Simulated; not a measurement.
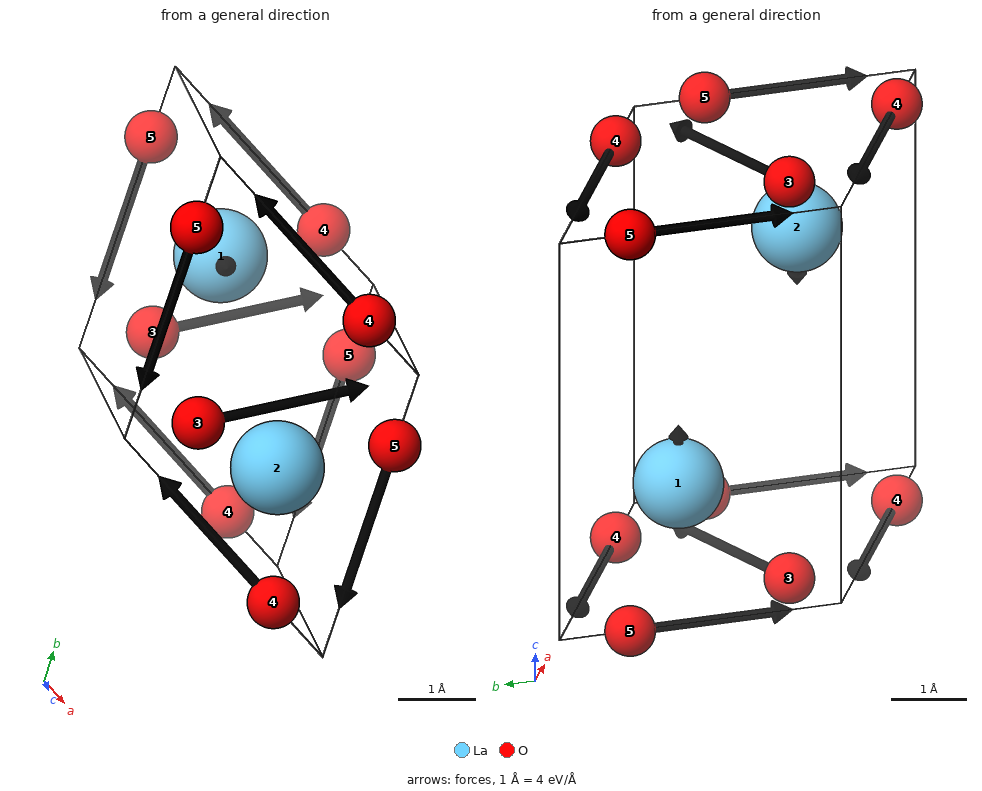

Shown here is a spheres-only view of the crystal, taken from two general directions. Lines trace the edges of the simulation cell. The arrows are the computed forces on the atoms.

System: La₂O₃. The calculation used DFT PBE, scalar-relativistic, plane waves, PAW, with plane-wave cutoff 420 eV, k-points on an 8×8×6 grid, Gaussian smearing of 0.05 eV, no spin polarisation.

**Are the atoms in equilibrium?**

No. The atoms still feel forces of up to about 7.8 eV/Å, far above a usual threshold of 0.01 to 0.03 eV/Å.

**Which atom is furthest from force balance?**

All O atoms, about 7.8 eV/Å.

Provenance: a structure as deposited in the Crystallography Open Database. Earlier steps of the study may have refined or changed the cell and positions. A calculation with the program used it as input.

Timing: a run of the PBE single point behind this (5 atoms in its input) took 1.5 s on 8 threads of Arm Neoverse V2, with a peak memory of 0.44 GiB. The host was shared with other jobs. The program was a development build.
